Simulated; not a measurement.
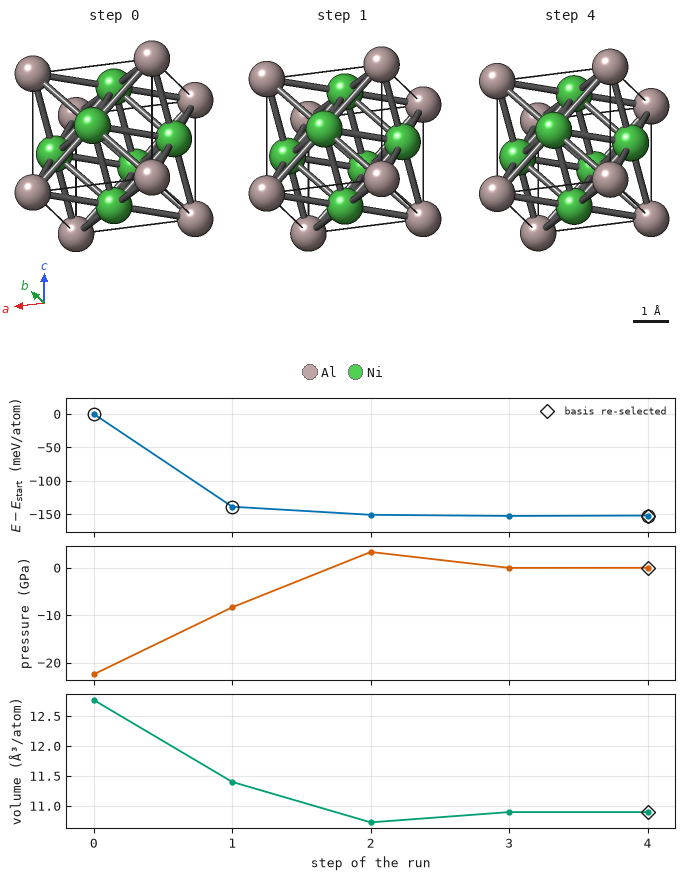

Frames of a relaxation of solid AlNi3 (a generated structure, set up in Pm-3m) (coarse preliminary run), marked on the history of the run. Style: ball-and-stick. Shown: the cell of the calculation, from a free direction.

Case: In → Al, Pt → Ni on all its sites, cell and atoms relaxed.

Method: DFT PBEsol, scalar-relativistic, plane waves, PAW.

The input:
```yaml
crystal:
  lattice:
    - [3.7102019865, 0.0, 0.0]
    - [0.0, 3.7102019865, 0.0]
    - [0.0, 0.0, 3.7102019865]
  atoms:
    - { symbol: Al, position: [0.0, 0.0, 0.0] }
    - { symbol: Ni, position: [0.5, 0.5, 0.0], spin: 0.31 }
    - { symbol: Ni, position: [0.0, 0.5, 0.5], spin: 0.31 }
    - { symbol: Ni, position: [0.5, 0.0, 0.5], spin: 0.31 }
basis:
  ecutwfc: 420
kpoints:
  mp_grid: { grid: [6, 6, 6] }
hamiltonian:
  xc: pbesol
scf:
  occupations: { method: gaussian, width: 0.1 }
output:
  forces: true
  stress: true
  eigenvalues: true
  populations: true
magnetization:
  spin_polarized: true
relax:
  adjacent_minimum: "off"
  f_tol: 0.05
  max_steps: 60
  cell: { stress_tol: 0.5 }
```

Command:
```bash
dft run input.yaml --threads 1 --pin off --max-ram 2560MiB --backend cpu --events-out ev --progress --plain --runs-dir out
```

### What happens along the run?

After 3 accepted moves (4 points after the start) the energy has fallen by 152 meV per atom. All forces vanish by symmetry, so only the cell relaxes. The pressure goes from −22.41 to 0.01 GPa. The SCF was repeated once at an unchanged geometry on a basis and grid sized afresh for the cell, which shifted the energy by 0.6 meV per atom at most. The atoms keep their places relative to the cell (all moves are under 0.005 Å). The drawn cell changes as follows: a = b = c 3.710 → 3.519 Å (−5.1 %); the volume changes by −14.7 %. Some distances before and after: Al1–Ni2 2.624 → 2.489 Å, Ni2–Ni3 2.624 → 2.489 Å. The space group stays Pm-3m (No. 221). Cost: 50 s on 1 thread of Arm Neoverse N1, on a shared host, peak memory 0.35 GiB. Energy changes below include the shifts from bases selected anew. From step 0 to 1: volume −10.7 %, energy −139 meV per atom. From step 1 to 4: volume −4.4 %, energy −13.2 meV per atom.

```csv
step,"E − E(0), meV/atom","pressure, GPa","volume, Å³/atom",note
0,0.00,-22.41,12.768,
1,-138.61,-8.31,11.401,
2,-150.70,3.34,10.726,
3,-152.40,-0.01,10.898,
4,-151.78,0.01,10.898,"same geometry, new basis"
```
